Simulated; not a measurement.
Geometry relaxation, with input and output: Al23O36 (part 4 of 4)

Continued. System: Al23O36 (defect cell, 59 atoms in the cell). Method: DFT PBE, scalar-relativistic, plane waves, PAW, spin-polarised; cutoff 420 eV, 2×2×1 k-mesh, Gaussian smearing of 0.05 eV, collinear spins. The structure derives from a Materials Project entry.

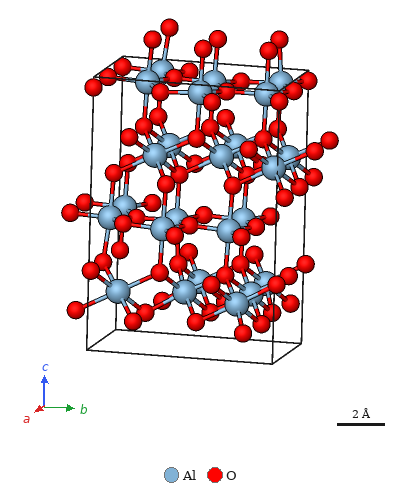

The geometry at step 6 of the log (ball-and-stick view of the cell of the calculation, seen slightly off an axis; bonded neighbours outside the cell are drawn too).

### Trajectory as extended XYZ, continued
```
59
Lattice="-3.0017 -5.1991 -0.0000 7.5042 -2.5995 0.0000 0.0000 1.7330 11.5334" Properties=species:S:1:pos:R:3:forces:R:3 step=6 energy=-32863.09431
Al   -1.4924   -4.3400    2.4211    0.0081  -0.0050  -0.0094
Al    1.5047   -4.3312    2.4414   -0.0085   0.0054   0.0150
Al    0.0100   -3.4664    8.1863    0.0023   0.0007  -0.0085
Al    3.0123   -1.7425    2.4466    0.0078  -0.0079   0.0127
Al    1.4975   -0.8737    8.1717    0.0075  -0.0022  -0.0077
Al    6.0054   -1.7339    2.4154    0.0018   0.0089   0.0089
Al    4.5097   -0.8715    8.2032   -0.0003   0.0088  -0.0061
Al    4.4939   -4.3365    2.4070   -0.0123   0.0041   0.0038
Al    3.0009   -3.4680    8.1896    0.0007  -0.0066  -0.0100
Al    6.0064   -3.4679    8.1958   -0.0010   0.0084  -0.0038
Al    4.5010   -6.0686    8.1896   -0.0061  -0.0019  -0.0010
Al   -0.0059    0.0147    5.2965   -0.0045   0.0030  -0.0024
Al   -1.5145   -2.6042    5.3011    0.0060   0.0021  -0.0010
Al    1.4821   -2.5891    5.2306    0.0101  -0.0170  -0.0128
Al    0.0063   -1.7552   11.0499    0.0043   0.0102  -0.0009
Al    0.0075   -5.2029    5.3123    0.0150   0.0027  -0.0003
Al    1.5160    0.8626   11.0436    0.0001   0.0042  -0.0015
Al    2.9954   -5.1936    5.2795   -0.0059   0.0030  -0.0021
Al    1.5205   -4.3459   11.0942   -0.0218   0.0105   0.0064
Al    4.4906   -2.5969    5.3039    0.0054   0.0032  -0.0057
Al    2.9962   -1.7392   11.0842    0.0018   0.0116   0.0053
Al    6.0125   -1.7445   11.1027   -0.0048   0.0087   0.0099
Al    4.5115   -4.3411   11.0793   -0.0007   0.0028   0.0017
O    -0.0258   -1.7190    5.1547   -0.0018   0.0028   0.0006
O    -1.4882   -4.3403    5.3572    0.0035  -0.0020  -0.0007
O     1.4996   -4.3229    5.3305   -0.0024  -0.0098   0.0043
O     0.0284   -3.4911   10.9254    0.0063   0.0045  -0.0106
O     2.9893   -1.7348    5.3331    0.0046  -0.0009   0.0061
O     1.4893   -0.8648   11.0981    0.0016  -0.0008   0.0039
O     5.9865   -1.7260    5.3256   -0.0056   0.0012  -0.0010
O     4.5027   -0.8756   10.9924    0.0025   0.0082   0.0011
O     4.4919   -4.3259    5.3201   -0.0029   0.0022   0.0025
O     3.0066   -3.4712   11.0113   -0.0063  -0.0050  -0.0006
O     6.0230   -3.4749   11.0813    0.0001  -0.0045  -0.0002
O     4.5151   -6.0847   11.0792    0.0065   0.0034  -0.0067
O    -0.0079   -0.0195    7.2182   -0.0037  -0.0020  -0.0004
O    -1.4835   -2.5877    7.2274   -0.0057  -0.0058   0.0000
O     1.4708   -2.5822    7.2117   -0.0021  -0.0020   0.0094
O     0.0064   -3.7391    1.4087    0.0010  -0.0059  -0.0074
O     3.0121   -0.0082    7.2464   -0.0065   0.0019   0.0103
O     1.7407   -0.7432    1.4090   -0.0002   0.0021  -0.0012
O     3.0139   -5.2039    7.2392    0.0016  -0.0072   0.0058
O     1.5149   -6.0785    1.4553    0.0038  -0.0037  -0.0130
O     4.4967   -2.6012    7.2517   -0.0014  -0.0064   0.0091
O     3.0228   -3.4825    1.4336    0.0039   0.0059  -0.0038
O     5.8277   -3.3668    1.4407    0.0045  -0.0073  -0.0093
O     4.4752   -6.0560    1.4164    0.0041   0.0070  -0.0003
O     0.0122    0.2580    3.3969   -0.0006  -0.0138   0.0013
O    -1.7206   -2.7381    3.3929   -0.0071   0.0016   0.0053
O     1.6793   -2.6999    3.3618   -0.0047   0.0066   0.0028
O     0.0036   -1.7217    9.1171   -0.0009  -0.0059   0.0018
O     0.0178   -5.2112    3.4131   -0.0005  -0.0020   0.0017
O    -1.5149   -4.3433    9.1017    0.0016  -0.0027  -0.0036
O     2.9737   -5.1960    3.3519    0.0080  -0.0032  -0.0006
O     1.5217   -4.3359    9.0936   -0.0063  -0.0013   0.0066
O     4.5067   -2.5909    3.3854    0.0028  -0.0030   0.0009
O     2.9809   -1.7320    9.1198   -0.0021   0.0000   0.0040
O     6.0178   -1.7439    9.1256   -0.0028  -0.0055  -0.0063
O     4.5221   -4.3449    9.1286    0.0018  -0.0040  -0.0021
```

### Key numbers

```json
{"quantity": "outcome", "value": "converged"}
{"quantity": "electrons treated", "value": "285"}
{"quantity": "free energy", "value": "−32863.0943 eV"}
{"quantity": "Fermi energy", "value": "7.290 eV"}
{"quantity": "net moment of the cell", "value": "2.50 μB"}
{"quantity": "integrated absolute moment", "value": "2.70 μB"}
{"quantity": "final volume", "value": "539.97 Å³"}
{"quantity": "largest force (length of the vector) at the end", "value": "0.025 eV/Å"}
{"quantity": "hardware", "value": "4 threads of Intel Xeon @ 2.90GHz (Ice Lake), 32 GiB of memory available, shared host"}
{"quantity": "wall time", "value": "1.9 min (CPU time 6.7 min)"}
{"quantity": "peak memory", "value": "2.4 GiB"}
```

The k-point mesh may be coarse for a cell of this size, so the results may not be converged.
